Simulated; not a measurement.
A point defect in Ta2O5. A set of calculations on one system.

Supercell: a = 7.85 Å, b = 9.47 Å, c = 10.90 Å, α = 82.40°, β = 80.37°, γ = 77.36°.

These are results of an electronic-structure code, DFT PBE, scalar-relativistic, plane waves, PAW, not measurements.

Core electrons are frozen (PAW), so the maps are meaningful between the atoms, not at the nuclei.

Part 1: The defect

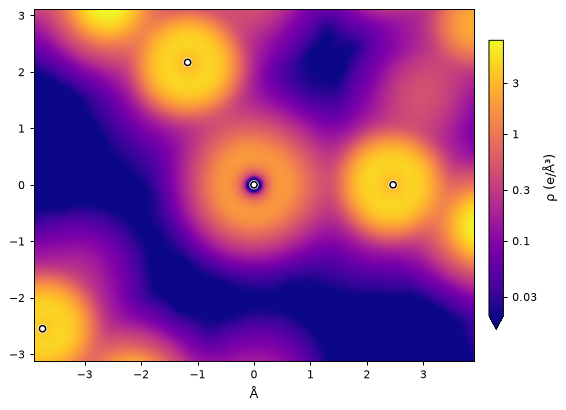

A point defect in Ta2O5, in a 56-site supercell (relaxed): valence pseudo-density, on a plane through the defect site (centre) and two of its neighbours; periodic copies of the defect may show near the edges. Circles mark nuclei.

Host space group P2/m; k mesh 2×1×1, Gaussian smearing of 0.05 eV; spin-polarised. The whole host distorts in the relaxation (its database cell isn't a minimum at this level), so more than the defect changes. The host cell comes from a database of computed structures, not from a measurement. Periodic copies of the defect are only 7.9 Å apart, so its states may overlap. The defect started at one place with small seeded moments; other sites and spin states weren't tried.

> Which defect is it: Cl on an oxygen site, an oxygen vacancy or interstitial Li?

Cl on an oxygen site: the site holds an atom whose density differs from that of its host twins. Counted by group (filled d shells left out), the cell holds 1 valence electron more than the perfect one, and no moment. The electron count is odd, yet no moment remains: both spins share partly filled bands (by smearing, or filled at some k-points only), which isn't shown to be the ground state.

Part 2: States near the Fermi level

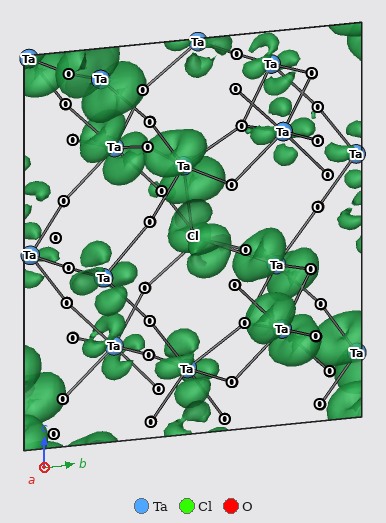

Cl on an oxygen site in Ta2O5 (56-site supercell, relaxed). Density of the Kohn–Sham states between −0.25 and +0.25 eV from the Fermi level, scaled to one electron: green surface at 0.008 1/Å³, in the supercell (defect at the centre) seen along the a axis.

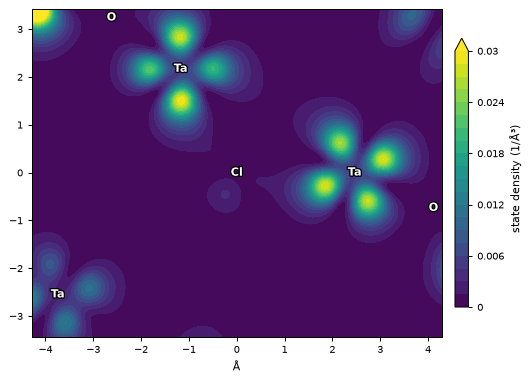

The same field as a map on a plane through the defect site (centre) and two of its neighbours; periodic copies of the defect may show near the edges.

> Describe this state.

The summed density of these states is spread over much of the cell: about 15 % lies on the seven atoms within 2.8 Å of the site, out of 56.
Shares are sums over atomic cells sized by the Bader volumes.
Semilocal functionals often fail to trap an extra electron as a polaron in such oxides.
Projected on a minimal set of atomic orbitals, a measure other than the cells, its character is Ta 5d (95 %).
The window holds 3.0 one-electron states a cell.
The perfect supercell's gap on this k mesh is 2.3 eV (semilocal functionals narrow gaps, and a coarse mesh can miss the band edges).
The defect cell has no gap at its Fermi level, and these states belong to a host band.

Part 3: Changing the charge

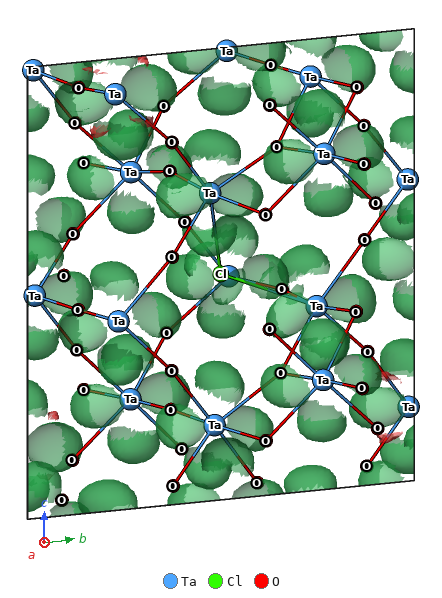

*Cl on an oxygen site in Ta2O5 (56-site supercell, charge +1 at the neutral defect's positions). Change of density from the neutral defect, for each electron removed, positive where density is lost: green surfaces at +0.003 and red ones at −0.003 1/Å³, in the supercell (defect at the centre) seen along the a axis (the regions close to the nuclei are left out). Cores are masked to 1.0 Å (Ta), 0.7 Å (Cl) and 0.6 Å (O).*

Host space group P2/m; k mesh 2×1×1, Gaussian smearing of 0.05 eV; spin-polarised; the charge is compensated by a uniform background, with no correction for the cell's size. The whole host distorts in the relaxation (its database cell isn't a minimum at this level), so more than the defect changes. The Cl atom has relaxed 1.2 Å away from where it was put; distances are from its end position. The host cell comes from a database of computed structures, not from a measurement. Periodic copies of the defect are only 7.9 Å apart, so its states may overlap. The defect started at one place with small seeded moments; other sites and spin states weren't tried.

> Where does the charge come from or go?

The map is the change of the whole density, so it holds the host's screening as well as the carrier: under 10 % of it stands above the even share that like atoms far from the site hold, and about 10 % lies on the seven atoms within 2.8 Å of the site, out of 56.
Shares are sums over atomic cells sized by the Bader volumes.
Neither charge state keeps a moment in this calculation; in the one with an odd electron count both spins share partly filled bands, which isn't shown to be the ground state.
The neutral cell has no gap at its Fermi level: its highest electrons sit in a partly filled band, so moments needn't be whole; PBE's narrow gaps, its spreading of carriers and the small cell can add to this.

Run times: 110 s (neutral defect), 6 s (perfect supercell), 100 s (state densities) and 110 s (charged defect), on 8 threads of Arm Neoverse V1, on a shared host.
